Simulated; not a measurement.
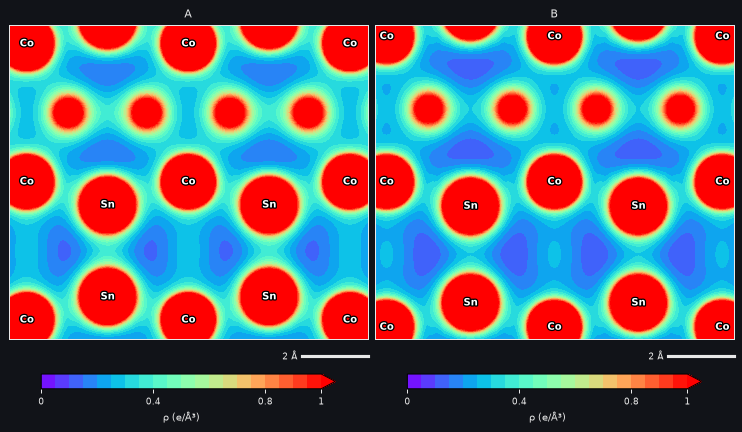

CoSn2. The valence charge density (pseudo) of two cells that differ in size and shape, on the (110) plane of each (indices in the axes of the calculation cell), at one length scale and on one colour scale: B has 16.8 Å³ an atom and A 15.2.

Computed with an electronic-structure code, DFT PBEsol, scalar-relativistic, plane waves, PAW.

What changes from the larger cell to the smaller?

Answer. From the larger cell to the smaller, the shortest Sn–Sn contact goes from 2.95 to 2.81 Å, and the density at its midpoint from 0.3 to 0.37 e/Å³; Co–Sn goes from 2.67 to 2.57 Å, and the density at its midpoint from 0.33 to 0.38 e/Å³; the pressure goes from 7 to 27 GPa.

Run times: of two timed runs behind this (PBEsol single point), the shorter needed 43 s of wall time and the longer 47 s, on 2 threads of Arm Neoverse V1. Shared hosts; development build.
